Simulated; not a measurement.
## Single-point calculation of Ba₇ZrTi₈O₂₄ (part 1 of 3)

The run: single-point calculation of Ba₇ZrTi₈O₂₄ (defect cell, 40 atoms in the cell). Method and program: DFT PBE, scalar-relativistic, plane waves, PAW, spin-polarised.

The structure derives from an entry of the Crystallography Open Database.

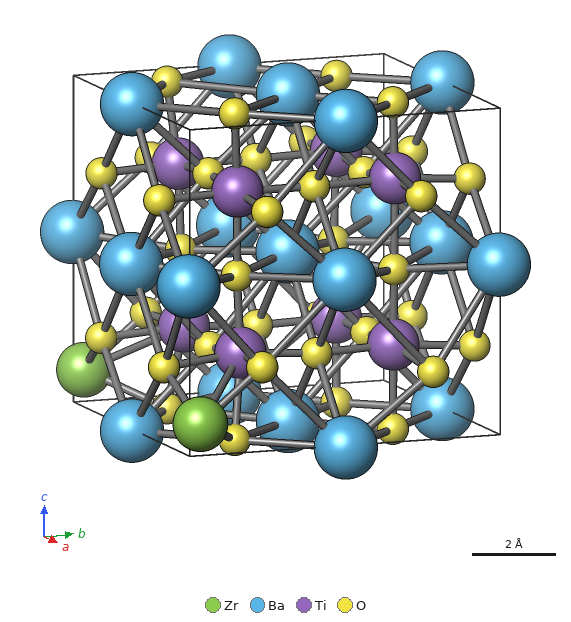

**Figure 1.** The structure as given in the input (ball-and-stick view of the cell of the calculation, seen slightly off an axis). An atom can appear more than once, as a periodic image.

## Summary

```tsv
quantity	value
outcome	converged
electrons treated	322
free energy	−79509.3424 eV
Fermi energy	12.624 eV
gap on the k-point mesh	none (metallic)
net moment of the cell	−0.07 μB
integrated absolute moment	0.09 μB
largest force (length of the vector)	0.056 eV/Å
hardware	4 threads of Arm Neoverse V2, 24 GiB of memory available, shared host
wall time	8.6 min (CPU time 34 min)
peak memory	3.7 GiB
```

## Remarks

The program warns: no lower state was ruled out.

## The input
```yaml
crystal:
  lattice:
    - [7.971, 0.0, 0.0]
    - [0.0, 5.6738, 5.6903]
    - [0.0, -5.6738, 5.6903]
  atoms:
    - { symbol: Zr, position: [4.6428e-06, 0.0338464659, 0.0964118969], spin: 0.2 }
    - { symbol: Ba, position: [5.02658e-05, -0.0044032947, 0.5209374977] }
    - { symbol: Ba, position: [3.23026e-05, 0.5025418035, -0.0060408579] }
    - { symbol: Ba, position: [5.92903e-05, 0.4984307709, 0.5077860528] }
    - { symbol: Ba, position: [0.4999158801, 0.0011569305, -0.0048449518] }
    - { symbol: Ba, position: [0.4999724057, -0.0017016748, 0.5058811048] }
    - { symbol: Ba, position: [0.5000045675, 0.5035100298, -0.0083665297] }
    - { symbol: Ba, position: [0.5000003681, 0.5022979218, 0.5106944046] }
    - { symbol: Ti, position: [0.2571739686, 0.2595000994, 0.2572876] }
    - { symbol: Ti, position: [0.2445139396, 0.2448075984, 0.7543824059] }
    - { symbol: Ti, position: [0.2524592827, 0.7502001528, 0.2510681629] }
    - { symbol: Ti, position: [0.2473781221, 0.7535670622, 0.7606380306] }
    - { symbol: Ti, position: [0.7428125783, 0.2594410383, 0.2573082199] }
    - { symbol: Ti, position: [0.7555487637, 0.2448513577, 0.7544576076] }
    - { symbol: Ti, position: [0.7475630975, 0.7501623566, 0.2511611357] }
    - { symbol: Ti, position: [0.7526768626, 0.753656053, 0.7607782743] }
    - { symbol: O, position: [3.16516e-05, 0.2330631176, 0.2575767069], spin: 0.2 }
    - { symbol: O, position: [2.238e-05, 0.2490665548, 0.7320701523], spin: 0.2 }
    - { symbol: O, position: [-6.8701e-06, 0.784179674, 0.206797834], spin: 0.2 }
    - { symbol: O, position: [-1.30334e-05, 0.7454255261, 0.7473490486] }
    - { symbol: O, position: [0.5000150839, 0.251109967, 0.2351321581] }
    - { symbol: O, position: [0.5000086377, 0.2471908454, 0.7671091807] }
    - { symbol: O, position: [0.5000253221, 0.7562082889, 0.2466780678] }
    - { symbol: O, position: [0.5000339876, 0.7480079704, 0.7371928301] }
    - { symbol: O, position: [0.2603523968, 0.2488712477, 0.493708035] }
    - { symbol: O, position: [0.2093996911, 0.2230556796, 1.0006606014], spin: 0.2 }
    - { symbol: O, position: [0.2407338354, 0.7482891509, 0.4833486749] }
    - { symbol: O, position: [0.2579380141, 0.7508242632, 0.9915992825], spin: 0.2 }
    - { symbol: O, position: [0.7397227891, 0.248871188, 0.4936649054] }
    - { symbol: O, position: [0.7907760807, 0.2230199804, 1.0006264241], spin: 0.2 }
    - { symbol: O, position: [0.7593041701, 0.7483153737, 0.4832916817] }
    - { symbol: O, position: [0.7420948343, 0.7508374223, 0.9915911289], spin: 0.2 }
    - { symbol: O, position: [0.2444538194, 0.4994549975, 0.2421638242] }
    - { symbol: O, position: [0.2495937318, 0.4938245646, 0.7529015355] }
    - { symbol: O, position: [0.230175465, 1.0030678467, 0.2344290961], spin: 0.2 }
    - { symbol: O, position: [0.2520312516, 0.9959199281, 0.7423981956], spin: 0.2 }
    - { symbol: O, position: [0.755581678, 0.4994717335, 0.2420890196] }
    - { symbol: O, position: [0.7504098568, 0.4938445602, 0.752859391] }
    - { symbol: O, position: [0.7698008714, 1.0030970696, 0.2343125311], spin: 0.2 }
    - { symbol: O, position: [0.7479877315, 0.9959193528, 0.7423612667], spin: 0.2 }
magnetization:
  spin_polarized: true
basis:
  ecutwfc: 420
  fft_grid_basis: typed
kpoints:
  mp_grid: { grid: [2, 2, 2] }
hamiltonian:
  xc: pbe
  pseudopotentials: { kind: paw }
scf:
  occupations: { method: gaussian, width: 0.05 }
output:
  forces: true
  stress: false
  eigenvalues: true
  bader: true
  write_density: true
  volumetric_format: npy
  populations: true
```

Run as:
```bash
dft run input.yaml --threads 4 --pin off --max-ram 10240MiB --backend cpu --events-out ev --progress --plain --runs-dir out
```

## Output
```
Engine: dft, aarch64-unknown-linux-gnu
Pseudopotentials: kind: paw
Pseudopotential: Zr, paw, valence charge 12, recommended cutoff 420 eV (normal), Zr.paw
Pseudopotential: Ba, paw, valence charge 10, recommended cutoff 420 eV (normal), Ba.paw
Pseudopotential: Ti, paw, valence charge 12, recommended cutoff 420 eV (normal), Ti.paw
Pseudopotential: O, paw, valence charge 6, recommended cutoff 420 eV (normal), O.paw
Functional definition: PBE
  parameter kappa = 0.804
  parameter beta = 0.06672455060314922
  exchange = pbe_x(kappa = kappa, mu = beta*pi^2/3)
  correlation = pbe_c(beta = beta)
Crystal: 40 atoms, lattice volume = 514.697 Å³
Basis set: ecut = 420 eV, 10019 PW (Γ), exchange–correlation on 108×108×108 points (8 copies of the dense FFT grid, shifted against one another)
Bands: 203, of which v1, the nominal top of the filled ones, is band 161 counted from 1 (160 counted from 0)
Symmetry: 1 space group operations
Space group: P1 (ITA 1), of the structure as read, at distance tolerance 8.0e-5 Å
Magnetic group: BNS 1.1 (UNI 1), of the structure as read, at distance tolerance 8.0e-5 Å
k-points: 8
Non-local potential: Zr, projectors of the file, l = 0: 3, l = 1: 2, l = 2: 2, l = 3: 2
Non-local potential: Ba, projectors of the file, l = 0: 3, l = 1: 2, l = 2: 2, l = 3: 2
Non-local potential: Ti, projectors of the file, l = 0: 3, l = 1: 2, l = 2: 3, l = 3: 1
Non-local potential: O, projectors of the file, l = 0: 2, l = 1: 2, l = 2: 1
PAW form: soft (Blöchl's): semilocal exchange-correlation on the pseudo side does not see the compensation charge
PAW one-centre angular grid: Zr, 590 points (default); XC on 64 Gauss nodes
PAW one-centre angular grid: Ba, 194 points (default); XC on 64 Gauss nodes
PAW one-centre angular grid: Ti, 590 points (default); XC on 64 Gauss nodes
PAW one-centre angular grid: O, 110 points (default); XC on 64 Gauss nodes
Initial density: superposition of atomic densities (chi_scale 0.1, normalization cell, long waves kept (reshape's long-wave potential 0.14 eV rms))
Starting moments: Σ|m| = 2.4 μB on 12 of 40 sites
Initial wavefunctions: pseudopotential atomic-orbital guess
Functional: x = pbe(κ = 0.804, μ = 0.2195149727645171), c = pbe(β = 0.06672455060314922)
SCF iter   1: F=—  HF=-79501.225999 eV  |F-HF|=—  |Δ(HF+E_count)|=         —  Δρ=3.66e-2 (↑3.66e-2 ↓2.64e-2)  dr2=3.54e1  dr2_m=2.96e-1  M=0.023 μB ∫|m|=0.403 μB  β_m=0.30  ethr=3.10e-3  ⟨swp⟩=6.2  Hψ=14261  notcnv=0  defer=63
Mixer restart at iter 1: flushing history
preconditioner: auto → Resta (q_TF=auto, 2.523 Å⁻¹)  ε∞=6.1  [insulator: Δε(μ)=0.063 eV  Ē_g=11.097 eV  σ=0.050 eV  W_gap=0.62  n_scr=146 (ndim 8)  ℏωp=25.1 eV  f_vac=0.000  D(μ)=4.26/eV (n_scr^D=18)  ε∞_Penn≈6.1]
spin=Collinear: Resta preconditioning applied to the charge; magnetization (m = ρ↑ − ρ↓) channel mixes plain (no charge-response kernel on spin).
SCF iter   2: F=—  HF=-79495.314453 eV  |F-HF|=—  |Δ(HF+E_count)|=    5.91e0  Δρ=1.83e-2 (↑1.83e-2 ↓1.62e-2)  dr2=1.16e1  dr2_m=1.62e-1  M=0.023 μB ∫|m|=0.297 μB  β_m=0.43  ethr=3.10e-3  ⟨swp⟩=2.1  Hψ=4991  notcnv=0  defer=558
preconditioner: auto → Kerker (q_TF=auto, 2.523 Å⁻¹)  [metal: Δε(μ)=0.029 eV  Ē_g=11.181 eV  σ=0.050 eV  W_gap=0.31  n_scr=146 (ndim 8)  ℏωp=25.1 eV  f_vac=0.000  D(μ)=7.55/eV (n_scr^D=32)]
spin=Collinear: Kerker preconditioning applied to the charge; magnetization (m = ρ↑ − ρ↓) channel mixes plain (no charge-response kernel on spin).
SCF iter   3: F=—  HF=-79504.740369 eV  |F-HF|=—  |Δ(HF+E_count)|=    9.43e0  Δρ=1.20e-2 (↑9.98e-3 ↓1.20e-2)  dr2=4.32e0  dr2_m=3.44e-2  M=0.009 μB ∫|m|=0.194 μB  β_m=0.70  ethr=3.10e-3  ⟨swp⟩=2.8  Hψ=3521  notcnv=0  defer=552
SCF iter   4: F=—  HF=-79509.442484 eV  |F-HF|=—  |Δ(HF+E_count)|=    4.70e0  Δρ=1.05e-2 (↑1.05e-2 ↓1.05e-2)  dr2=3.91e0  dr2_m=3.88e-4  M=-0.029 μB ∫|m|=0.071 μB  β_m=0.59  ethr=1.34e-3  ⟨swp⟩=3.1  Hψ=6335  notcnv=0  defer=544
SCF iter   5: F=—  HF=-79509.191628 eV  |F-HF|=—  |Δ(HF+E_count)|=   2.51e-1  Δρ=5.04e-3 (↑5.04e-3 ↓4.95e-3)  dr2=8.07e-1  dr2_m=3.97e-4  M=-0.014 μB ∫|m|=0.038 μB  β_m=0.66  ethr=1.21e-3  ⟨swp⟩=3.2  Hψ=6101  notcnv=0  defer=540
SCF iter   6: F=—  HF=-79509.324628 eV  |F-HF|=—  |Δ(HF+E_count)|=   1.33e-1  Δρ=3.25e-3 (↑3.24e-3 ↓3.25e-3)  dr2=3.62e-1  dr2_m=6.00e-5  M=-0.013 μB ∫|m|=0.022 μB  β_m=0.61  ethr=2.51e-4  ⟨swp⟩=3.6  Hψ=4595  notcnv=0  defer=540
SCF iter   7: F=—  HF=-79509.340819 eV  |F-HF|=—  |Δ(HF+E_count)|=   1.62e-2  Δρ=1.92e-3 (↑1.90e-3 ↓1.92e-3)  dr2=1.56e-1  dr2_m=3.15e-5  M=-0.011 μB ∫|m|=0.016 μB  β_m=0.58  ethr=1.13e-4  ⟨swp⟩=3.1  Hψ=5826  notcnv=0  defer=540
SCF iter   8: F=—  HF=-79509.343383 eV  |F-HF|=—  |Δ(HF+E_count)|=   2.56e-3  Δρ=1.06e-3 (↑1.06e-3 ↓1.06e-3)  dr2=4.65e-2  dr2_m=1.48e-5  M=-0.011 μB ∫|m|=0.015 μB  β_m=0.57  ethr=4.84e-5  ⟨swp⟩=2.3  Hψ=4564  notcnv=0  defer=538
SCF iter   9: F=—  HF=-79509.341964 eV  |F-HF|=—  |Δ(HF+E_count)|=   1.42e-3  Δρ=4.75e-4 (↑4.75e-4 ↓4.72e-4)  dr2=9.75e-3  dr2_m=2.99e-6  M=-0.011 μB ∫|m|=0.014 μB  β_m=0.62  ethr=1.45e-5  ⟨swp⟩=2.0  Hψ=5307  notcnv=0  defer=538
SCF iter  10: F=—  HF=-79509.341662 eV  |F-HF|=—  |Δ(HF+E_count)|=   3.01e-4  Δρ=3.37e-4 (↑3.37e-4 ↓3.33e-4)  dr2=5.20e-3  dr2_m=5.14e-7  M=-0.010 μB ∫|m|=0.013 μB  β_m=0.59  ethr=3.03e-6  ⟨swp⟩=2.0  Hψ=5488  notcnv=0  defer=538
SCF iter  11: F=—  HF=-79509.341485 eV  |F-HF|=—  |Δ(HF+E_count)|=   1.77e-4  Δρ=1.43e-4 (↑1.43e-4 ↓1.43e-4)  dr2=1.19e-3  dr2_m=9.77e-8  M=-0.010 μB ∫|m|=0.013 μB  β_m=0.69  ethr=1.61e-6  ⟨swp⟩=2.2  Hψ=5445  notcnv=0  defer=536
SCF iter  12: F=—  HF=-79509.341501 eV  |F-HF|=—  |Δ(HF+E_count)|=   1.52e-5  Δρ=1.27e-4 (↑1.26e-4 ↓1.27e-4)  dr2=7.83e-4  dr2_m=2.42e-8  M=-0.010 μB ∫|m|=0.013 μB  β_m=0.66  ethr=3.68e-7  ⟨swp⟩=2.0  Hψ=4993  notcnv=0  defer=536
SCF iter  13: F=—  HF=-79509.341426 eV  |F-HF|=—  |Δ(HF+E_count)|=   7.47e-5  Δρ=6.55e-5 (↑6.46e-5 ↓6.55e-5)  dr2=2.12e-4  dr2_m=1.83e-8  M=-0.010 μB ∫|m|=0.013 μB  β_m=0.69  ethr=2.43e-7  ⟨swp⟩=2.1  Hψ=5079  notcnv=0  defer=536
SCF iter  14: F=—  HF=-79509.341406 eV  |F-HF|=—  |Δ(HF+E_count)|=   1.96e-5  Δρ=3.54e-5 (↑3.49e-5 ↓3.54e-5)  dr2=6.44e-5  dr2_m=6.74e-9  M=-0.011 μB ∫|m|=0.013 μB  β_m=0.76  ethr=6.58e-8  ⟨swp⟩=2.3  Hψ=5396  notcnv=0  defer=536
SCF iter  15: F=—  HF=-79509.342386 eV  |F-HF|=—  |Δ(HF+E_count)|=   9.80e-4  Δρ=3.07e-5 (↑3.07e-5 ↓3.07e-5)  dr2=4.03e-5  dr2_m=1.73e-9  M=-0.011 μB ∫|m|=0.014 μB  β_m=0.73  ethr=2.00e-8  ⟨swp⟩=2.0  Hψ=5826  notcnv=0  defer=536
SCF iter  16: F=—  HF=-79509.342384 eV  |F-HF|=—  |Δ(HF+E_count)|=   2.38e-6  Δρ=1.95e-5 (↑1.95e-5 ↓1.94e-5)  dr2=2.01e-5  dr2_m=8.68e-10  M=-0.011 μB ∫|m|=0.014 μB  β_m=0.68  ethr=1.25e-8  ⟨swp⟩=2.2  Hψ=4708  notcnv=0  defer=536
SCF iter  17: F=—  HF=-79509.342382 eV  |F-HF|=—  |Δ(HF+E_count)|=   2.06e-6  Δρ=1.70e-5 (↑1.70e-5 ↓1.70e-5)  dr2=1.41e-5  dr2_m=6.57e-10  M=-0.011 μB ∫|m|=0.014 μB  β_m=0.61  ethr=6.24e-9  ⟨swp⟩=2.0  Hψ=5111  notcnv=0  defer=536
SCF iter  18: F=—  HF=-79509.342381 eV  |F-HF|=—  |Δ(HF+E_count)|=   6.88e-7  Δρ=1.23e-5 (↑1.23e-5 ↓1.22e-5)  dr2=6.81e-6  dr2_m=5.96e-10  M=-0.011 μB ∫|m|=0.014 μB  β_m=0.53  ethr=4.37e-9  ⟨swp⟩=1.7  Hψ=4134  notcnv=0  defer=536
SCF iter  19: F=—  HF=-79509.342381 eV  |F-HF|=—  |Δ(HF+E_count)|=   5.24e-9  Δρ=4.41e-6 (↑4.41e-6 ↓4.38e-6)  dr2=1.24e-6  dr2_m=5.92e-10  M=-0.011 μB ∫|m|=0.014 μB  β_m=0.62  ethr=2.12e-9  ⟨swp⟩=1.2  Hψ=3252  notcnv=0  defer=536
SCF iter  20: F=—  HF=-79509.342381 eV  |F-HF|=—  |Δ(HF+E_count)|=   1.03e-7  Δρ=3.23e-6 (↑3.21e-6 ↓3.23e-6)  dr2=5.50e-7  dr2_m=5.86e-10  M=-0.011 μB ∫|m|=0.014 μB  β_m=0.64  ethr=3.86e-10  ⟨swp⟩=2.1  Hψ=5226  notcnv=0  defer=536
SCF iter  21: F=—  HF=-79509.342381 eV  |F-HF|=—  |Δ(HF+E_count)|=   3.92e-8  Δρ=2.36e-6 (↑2.36e-6 ↓2.25e-6)  dr2=2.31e-7  dr2_m=6.29e-10  M=-0.011 μB ∫|m|=0.014 μB  β_m=0.63  ethr=1.71e-10  ⟨swp⟩=2.0  Hψ=4793  notcnv=0  defer=536
SCF iter  22: F=—  HF=-79509.342381 eV  |F-HF|=—  |Δ(HF+E_count)|=   1.59e-8  Δρ=1.72e-6 (↑1.59e-6 ↓1.72e-6)  dr2=9.75e-8  dr2_m=6.34e-10  M=-0.011 μB ∫|m|=0.014 μB  β_m=0.58  ethr=3.11e-11  ⟨swp⟩=12.6  Hψ=19493  notcnv=0
SCF iter  23: F=—  HF=-79509.342381 eV  |F-HF|=—  |Δ(HF+E_count)|=   6.04e-9  Δρ=1.11e-6 (↑9.79e-7 ↓1.11e-6)  dr2=4.49e-8  dr2_m=6.50e-10  M=-0.011 μB ∫|m|=0.014 μB  β_m=0.63  ethr=3.03e-11  ⟨swp⟩=3.0  Hψ=8441  notcnv=0
SCF iter  24: F=—  HF=-79509.342381 eV  |F-HF|=—  |Δ(HF+E_count)|=   1.76e-9  Δρ=8.11e-7 (↑8.11e-7 ↓6.99e-7)  dr2=2.07e-8  dr2_m=6.53e-10  M=-0.011 μB ∫|m|=0.014 μB  β_m=0.64  ethr=1.39e-11  ⟨swp⟩=3.0  Hψ=7019  notcnv=0
SCF iter  25: F=—  HF=-79509.342381 eV  |F-HF|=—  |Δ(HF+E_count)|=  4.22e-10  Δρ=6.24e-7 (↑6.23e-7 ↓6.24e-7)  dr2=1.16e-8  dr2_m=6.61e-10  M=-0.011 μB ∫|m|=0.015 μB  β_m=0.61  ethr=6.42e-12  ⟨swp⟩=2.7  Hψ=6227  notcnv=0
SCF iter  26: F=—  HF=-79509.342381 eV  |F-HF|=—  |Δ(HF+E_count)|=  5.68e-10  Δρ=6.65e-7 (↑6.65e-7 ↓6.58e-7)  dr2=1.09e-8  dr2_m=6.71e-10  M=-0.012 μB ∫|m|=0.015 μB  β_m=0.55  ethr=3.59e-12  ⟨swp⟩=2.6  Hψ=6211  notcnv=0
SCF iter  27: F=—  HF=-79509.342381 eV  |F-HF|=—  |Δ(HF+E_count)|=  7.42e-10  Δρ=5.83e-7 (↑5.71e-7 ↓5.83e-7)  dr2=8.03e-9  dr2_m=6.79e-10  M=-0.012 μB ∫|m|=0.015 μB  β_m=0.54  ethr=3.38e-12  ⟨swp⟩=2.6  Hψ=5908  notcnv=0
SCF iter  28: F=—  HF=-79509.342381 eV  |F-HF|=—  |Δ(HF+E_count)|=  5.38e-10  Δρ=4.86e-7 (↑4.86e-7 ↓4.13e-7)  dr2=2.42e-9  dr2_m=6.85e-10  M=-0.012 μB ∫|m|=0.015 μB  β_m=0.75  ethr=2.49e-12  ⟨swp⟩=2.4  Hψ=5881  notcnv=0
SCF iter  29: F=—  HF=-79509.342381 eV  |F-HF|=—  |Δ(HF+E_count)|=  4.80e-10  Δρ=4.20e-7 (↑4.20e-7 ↓3.86e-7)  dr2=7.54e-10  dr2_m=6.95e-10  M=-0.012 μB ∫|m|=0.015 μB  β_m=0.87  ethr=1.00e-12  ⟨swp⟩=2.5  Hψ=5903  notcnv=0
SCF iter  30: F=—  HF=-79509.342381 eV  |F-HF|=—  |Δ(HF+E_count)|=  9.75e-10  Δρ=4.44e-7 (↑3.90e-7 ↓4.44e-7)  dr2=7.73e-10  dr2_m=7.04e-10  M=-0.012 μB ∫|m|=0.015 μB  β_m=0.94  ethr=1.00e-12  ⟨swp⟩=2.6  Hψ=5903  notcnv=0
SCF iter  31: F=—  HF=-79509.342381 eV  |F-HF|=—  |Δ(HF+E_count)|=   2.76e-9  Δρ=4.47e-7 (↑4.47e-7 ↓4.00e-7)  dr2=7.21e-10  dr2_m=7.32e-10  M=-0.012 μB ∫|m|=0.015 μB  β_m=0.97  ethr=1.00e-12  ⟨swp⟩=2.8  Hψ=5924  notcnv=0
SCF iter  32: F=—  HF=-79509.342381 eV  |F-HF|=—  |Δ(HF+E_count)|=   2.12e-9  Δρ=4.36e-7 (↑4.36e-7 ↓4.33e-7)  dr2=1.08e-9  dr2_m=7.51e-10  M=-0.012 μB ∫|m|=0.016 μB  β_m=0.98  ethr=1.00e-12  ⟨swp⟩=2.6  Hψ=5901  notcnv=0
SCF iter  33: F=—  HF=-79509.342381 eV  |F-HF|=—  |Δ(HF+E_count)|=   2.56e-9  Δρ=5.02e-7 (↑3.91e-7 ↓5.02e-7)  dr2=1.11e-9  dr2_m=7.77e-10  M=-0.012 μB ∫|m|=0.016 μB  β_m=0.99  ethr=1.00e-12  ⟨swp⟩=2.5  Hψ=5906  notcnv=0
SCF iter  34: F=-79509.342381 eV  HF=-79509.342381 eV  |F-HF|=1.31e-9  |Δ(HF+E_count)|=   9.18e-9  Δρ=4.86e-7 (↑4.72e-7 ↓4.86e-7)  dr2=2.11e-9  dr2_m=8.61e-10  M=-0.013 μB ∫|m|=0.017 μB  β_m=0.89  ethr=1.00e-12  ⟨swp⟩=3.1  Hψ=8055  notcnv=0
SCF iter  35: F=-79509.342381 eV  HF=-79509.342381 eV  |F-HF|=2.88e-9  |Δ(HF+E_count)|=   1.67e-8  Δρ=5.80e-7 (↑5.80e-7 ↓5.41e-7)  dr2=4.01e-9  dr2_m=1.02e-9  M=-0.014 μB ∫|m|=0.018 μB  β_m=0.83  ethr=1.00e-12  ⟨swp⟩=4.0  Hψ=8447  notcnv=0
SCF iter  36: F=-79509.342381 eV  HF=-79509.342381 eV  |F-HF|=3.03e-9  |Δ(HF+E_count)|=   3.14e-8  Δρ=6.04e-7 (↑5.79e-7 ↓6.04e-7)  dr2=4.67e-9  dr2_m=1.32e-9  M=-0.017 μB ∫|m|=0.021 μB  β_m=0.91  ethr=1.00e-12  ⟨swp⟩=4.0  Hψ=9165  notcnv=0
SCF iter  37: F=-79509.342381 eV  HF=-79509.342381 eV  |F-HF|=2.26e-9  |Δ(HF+E_count)|=   6.40e-8  Δρ=7.92e-7 (↑6.44e-7 ↓7.92e-7)  dr2=3.92e-9  dr2_m=1.88e-9  M=-0.020 μB ∫|m|=0.026 μB  β_m=0.75  ethr=1.00e-12  ⟨swp⟩=5.0  Hψ=11808  notcnv=0
SCF iter  38: F=-79509.342382 eV  HF=-79509.342382 eV  |F-HF|=8.00e-10  |Δ(HF+E_count)|=   1.37e-7  Δρ=8.60e-7 (↑8.60e-7 ↓7.95e-7)  dr2=3.22e-9  dr2_m=2.89e-9  M=-0.027 μB ∫|m|=0.034 μB  β_m=0.78  ethr=1.00e-12  ⟨swp⟩=4.8  Hψ=11999  notcnv=0
SCF iter  39: F=-79509.342382 eV  HF=-79509.342382 eV  |F-HF|=3.07e-9  |Δ(HF+E_count)|=   2.93e-7  Δρ=1.07e-6 (↑1.07e-6 ↓9.57e-7)  dr2=6.32e-9  dr2_m=4.10e-9  M=-0.038 μB ∫|m|=0.049 μB  β_m=0.61  ethr=1.00e-12  ⟨swp⟩=5.4  Hψ=12770  notcnv=0
SCF iter  40: F=-79509.342382 eV  HF=-79509.342382 eV  |F-HF|=3.99e-9  |Δ(HF+E_count)|=   5.14e-7  Δρ=1.00e-6 (↑9.12e-7 ↓1.00e-6)  dr2=7.51e-9  dr2_m=2.50e-9  M=-0.058 μB ∫|m|=0.074 μB  β_m=0.61  ethr=1.00e-12  ⟨swp⟩=6.7  Hψ=13955  notcnv=0
```
